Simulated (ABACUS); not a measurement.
# Run report: CdCl2, band-structure run (part 1 of 2)

System: CdCl2 (R-3m, 3 atoms in the cell).
Method: Kohn-Sham DFT of a periodic cell, PBEsol, PseudoDojo NC SR 0.4 PBEsol stringent, no spin polarisation (ABACUS 3.10.1).

The structure derives from an entry of the Crystallography Open Database. It belongs to a series of runs on one base structure; here: bands on the converged density.

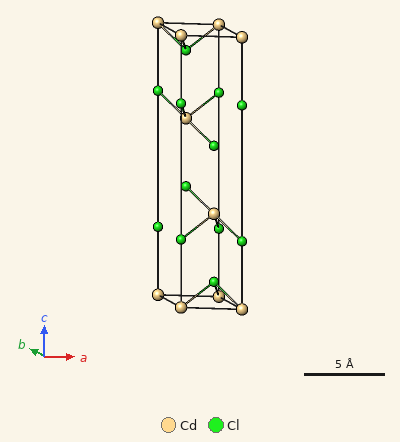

**Figure 1.** The structure as given in the input (ball-and-stick view of the cell 3 times as large as that of the calculation, set on its symmetry axes, seen slightly off an axis). An atom can appear more than once, as a periodic image. Near neighbours in the periodic cell (some may lie outside the picture): Cd has 6 Cl at 2.66 Å; Cl has 3 Cd at 2.66 Å.

## Input file
```
INPUT_PARAMETERS
suffix              CdCl2
calculation         nscf
basis_type          pw
pseudo_dir          ./
symmetry            -1
dft_functional      pbesol
ecutwfc             121.0
pseudo_rcut         7
nspin               1
nbands              27
ks_solver           dav
smearing_method     fd
smearing_sigma      0.00367493
scf_thr             1e-08
scf_nmax            100
mixing_type         broyden
mixing_beta         0.7
init_chg            file
pw_diag_thr         1e-07
out_band            1
kpar                4
```

## File STRU
```
ATOMIC_SPECIES
Cd 112.4140 Cd.upf
Cl 35.4500 Cl.upf

LATTICE_CONSTANT
1.8897261246

LATTICE_VECTORS
1.9250000000 1.1113992682 5.8200000000
-1.9250000000 1.1113992682 5.8200000000
0.0000000000 -2.2227985364 5.8200000000

ATOMIC_POSITIONS
Direct

Cd
0.0
1
0.0000000000 0.0000000000 0.0000000000 1 1 1

Cl
0.0
2
0.7500000000 0.7500000000 0.7500000000 1 1 1
0.2500000000 0.2500000000 0.2500000000 1 1 1
```

## File KPT
```
K_POINTS
13
Line
0.00000000 0.00000000 0.00000000 10 // G
0.50000000 0.00000000 0.00000000 10 // L
0.50000000 0.19097768 -0.19097768 1 // B1
0.80902232 0.50000000 0.19097768 10 // B
0.50000000 0.50000000 0.50000000 10 // Z
0.00000000 0.00000000 0.00000000 10 // G
0.34548884 0.00000000 -0.34548884 1 // X
0.65451116 0.34548884 0.00000000 10 // Q
0.50000000 0.50000000 0.00000000 10 // F
0.65451116 0.65451116 0.19097768 10 // P1
0.50000000 0.50000000 0.50000000 1 // Z
0.50000000 0.00000000 0.00000000 10 // L
0.80902232 0.34548884 0.34548884 1 // P
```

Machine: 4 threads of Intel Xeon (Granite Rapids), 64 GiB of memory available, shared host.

Launched with:
```bash
OMP_NUM_THREADS=1 mpirun -np 4 abacus > log
```

## What the program printed
```
ABACUS v3.10.1

               Atomic-orbital Based Ab-initio Computation at UStc

 ------------------------------------------------------------------------------------

 READING GENERAL INFORMATION
                           global_out_dir = OUT.CdCl2/
                           global_in_card = INPUT
                               pseudo_dir = ./
                              orbital_dir =
                                    DSIZE = 4
                                    GSIZE = 1

 READING UNITCELL INFORMATION
                                    ntype = 2
                  lattice constant (Bohr) = 1.88973
              lattice constant (Angstrom) = 1

 READING ATOM TYPE 1
                               atom label = Cd
                      L=0, number of zeta = 1
                      L=1, number of zeta = 1
                      L=2, number of zeta = 1
             number of atom for this type = 1

 READING ATOM TYPE 2
                               atom label = Cl
                      L=0, number of zeta = 1
                      L=1, number of zeta = 1
                      L=2, number of zeta = 1
             number of atom for this type = 2

                        TOTAL ATOM NUMBER = 3
DIRECT COORDINATES
    atom                   x                   y                   z     mag                  vx                  vy                  vz
taud_Cd1            0.0000000000        0.0000000000        0.0000000000  0.0000        0.0000000000        0.0000000000        0.0000000000
taud_Cl1            0.7500000000        0.7500000000        0.7500000000  0.0000        0.0000000000        0.0000000000        0.0000000000
taud_Cl2            0.2500000000        0.2500000000        0.2500000000  0.0000        0.0000000000        0.0000000000        0.0000000000

                          Volume (Bohr^3) = 504.164
                             Volume (A^3) = 74.7093

 Lattice vectors: (Cartesian coordinate: in unit of a_0)
               +1.925             +1.1114               +5.82
               -1.925             +1.1114               +5.82
                   +0             -2.2228               +5.82
 Reciprocal vectors: (Cartesian coordinate: in unit of 2 pi/a_0)
             +0.25974           +0.149961          +0.0572738
             -0.25974           +0.149961          +0.0572738
                   +0           -0.299922          +0.0572738
 The esolver type has been set to : ksdft_pw

                PAO radial cut off (Bohr) = 7

 Read in pseudopotential file is Cd.upf
                     pseudopotential type = NC
          exchange-correlation functional = PBESOL
                 nonlocal core correction = 1
                        valence electrons = 20
                                     lmax = 2
                           number of zeta = 4
                     number of projectors = 6
                           L of projector = 0
                           L of projector = 0
                           L of projector = 1
                           L of projector = 1
                           L of projector = 2
                           L of projector = 2
                PAO radial cut off (Bohr) = 7

 Read in pseudopotential file is Cl.upf
                     pseudopotential type = NC
          exchange-correlation functional = PBESOL
                 nonlocal core correction = 1
                        valence electrons = 7
                                     lmax = 2
                           number of zeta = 2
                     number of projectors = 6
                           L of projector = 0
                           L of projector = 0
                           L of projector = 1
                           L of projector = 1
                           L of projector = 2
                           L of projector = 2
     initial pseudo atomic orbital number = 18

 SETUP THE ELECTRONS NUMBER
            electron number of element Cd = 20
      total electron number of element Cd = 20
            electron number of element Cl = 7
      total electron number of element Cl = 14
            AUTOSET number of electrons:  = 34
                           occupied bands = 17
                                   NBANDS = 27
                                   NLOCAL = 27

%%%%%%%%%%%%%%%%%%%%%%%%%%%%%%%%%%%%%%%%%%%%%%%%%%%%%%%%%%%%%%%%%%%%%%%%%%%%%%%%%%%%%%%%%%%%%%%%%%%%%%%%%%
 Warning: the number of valence electrons in pseudopotential > 12 for Cd: [Kr] 4d10 5s2
 Pseudopotentials with additional electrons can yield (more) accurate outcomes, but may be less efficient.
 If you're confident that your chosen pseudopotential is appropriate, you can safely ignore this warning.
%%%%%%%%%%%%%%%%%%%%%%%%%%%%%%%%%%%%%%%%%%%%%%%%%%%%%%%%%%%%%%%%%%%%%%%%%%%%%%%%%%%%%%%%%%%%%%%%%%%%%%%%%%

 SETUP THE PLANE WAVE BASIS
 energy cutoff for charge/potential (unit:Ry) = 484
            fft grid for charge/potential = [ 90, 90, 90 ]
                        fft grid division = [ 1, 1, 1 ]
        big fft grid for charge/potential = [ 90, 90, 90 ]
                                     nbxx = 729000
                                     nrxx = 729000

 SETUP PLANE WAVES FOR CHARGE/POTENTIAL
                    number of plane waves = 90791
                         number of sticks = 3147

 PARALLEL PW FOR CHARGE/POTENTIAL
     PROC   COLUMNS(POT)             PW
        1           3147          90791
 --------------- sum -------------------
        1           3147          90791
                            number of |g| = 6265
                                  max |g| = 43.7779
                                  min |g| = 0

----------- Double Check Mixing Parameters Begin ------------
mixing_type: broyden
mixing_beta: 0.7
mixing_gg0: 1
mixing_gg0_min: 0.1
mixing_ndim: 8
----------- Double Check Mixing Parameters End ------------

 SETUP K-POINTS
                                    nspin = 1
                                   nkstot = 94
K-POINTS DIRECT COORDINATES
 KPOINTS    DIRECT_X    DIRECT_Y    DIRECT_Z  WEIGHT
       1  0.00000000  0.00000000  0.00000000  1.0000
       2  0.05000000  0.00000000  0.00000000  1.0000
       3  0.10000000  0.00000000  0.00000000  1.0000
       4  0.15000000  0.00000000  0.00000000  1.0000
       5  0.20000000  0.00000000  0.00000000  1.0000
       6  0.25000000  0.00000000  0.00000000  1.0000
       7  0.30000000  0.00000000  0.00000000  1.0000
       8  0.35000000  0.00000000  0.00000000  1.0000
       9  0.40000000  0.00000000  0.00000000  1.0000
      10  0.45000000  0.00000000  0.00000000  1.0000
      11  0.50000000  0.00000000  0.00000000  1.0000
      12  0.50000000  0.01909777 -0.01909777  1.0000
      13  0.50000000  0.03819554 -0.03819554  1.0000
      14  0.50000000  0.05729330 -0.05729330  1.0000
      15  0.50000000  0.07639107 -0.07639107  1.0000
      16  0.50000000  0.09548884 -0.09548884  1.0000
      17  0.50000000  0.11458661 -0.11458661  1.0000
      18  0.50000000  0.13368438 -0.13368438  1.0000
      19  0.50000000  0.15278214 -0.15278214  1.0000
      20  0.50000000  0.17187991 -0.17187991  1.0000
      21  0.50000000  0.19097768 -0.19097768  1.0000
      22  0.80902232  0.50000000  0.19097768  1.0000
      23  0.77812009  0.50000000  0.22187991  1.0000
      24  0.74721786  0.50000000  0.25278214  1.0000
      25  0.71631562  0.50000000  0.28368438  1.0000
      26  0.68541339  0.50000000  0.31458661  1.0000
      27  0.65451116  0.50000000  0.34548884  1.0000
      28  0.62360893  0.50000000  0.37639107  1.0000
      29  0.59270670  0.50000000  0.40729330  1.0000
      30  0.56180446  0.50000000  0.43819554  1.0000
[... 64 further k points ...]

           k-point number in this process = 24
       minimum distributed K point number = 23

[... K-POINTS CARTESIAN COORDINATES: 24 rows ...]

[... K-POINTS DIRECT COORDINATES: 24 rows ...]

 SETUP PLANE WAVES FOR WAVE FUNCTIONS
     energy cutoff for wavefunc (unit:Ry) = 121
              fft grid for wave functions = [ 90, 90, 90 ]
                    number of plane waves = 13373
                         number of sticks = 873

 PARALLEL PW FOR WAVE FUNCTIONS
     PROC   COLUMNS(POT)             PW
        1            873          13373
 --------------- sum -------------------
        1            873          13373

 SETUP NONLOCAL PSEUDOPOTENTIALS IN PLANE WAVE BASIS
 Cd non-local projectors:
 projector 1 L=0
 projector 2 L=0
 projector 3 L=1
 projector 4 L=1
 projector 5 L=2
 projector 6 L=2
 Cl non-local projectors:
 projector 1 L=0
 projector 2 L=0
 projector 3 L=1
 projector 4 L=1
 projector 5 L=2
 projector 6 L=2
      TOTAL NUMBER OF NONLOCAL PROJECTORS = 54

 Init Non-Local PseudoPotential table :
 Init Non-Local-Pseudopotential done.

                                     npwx = 11357

 Make real space PAO into reciprocal space.
       max mesh points in Pseudopotential = 701
     dq(describe PAO in reciprocal space) = 0.01
                                    max q = 1324

 number of pseudo atomic orbitals for Cd is 4
WARNING: norm of atomic wavefunction # 3 of atomic type Cd is 0.999996, renormalized
WARNING: norm of atomic wavefunction # 4 of atomic type Cd is 0.997645, renormalized

 number of pseudo atomic orbitals for Cl is 2
WARNING: norm of atomic wavefunction # 2 of atomic type Cl is 0.999908, renormalized

 -------------------------------------------
 NONSELF-CONSISTENT
 -------------------------------------------

                                 init_chg = file
 try to read charge from file
 Read in the charge density: OUT.CdCl2//CdCl2-CHARGE-DENSITY.restart

 PW ALGORITHM --------------- ION=   1  ELEC=   1--------------------------------
```

The ABACUS run behind this: 3 atoms in its input, one SCF iteration.
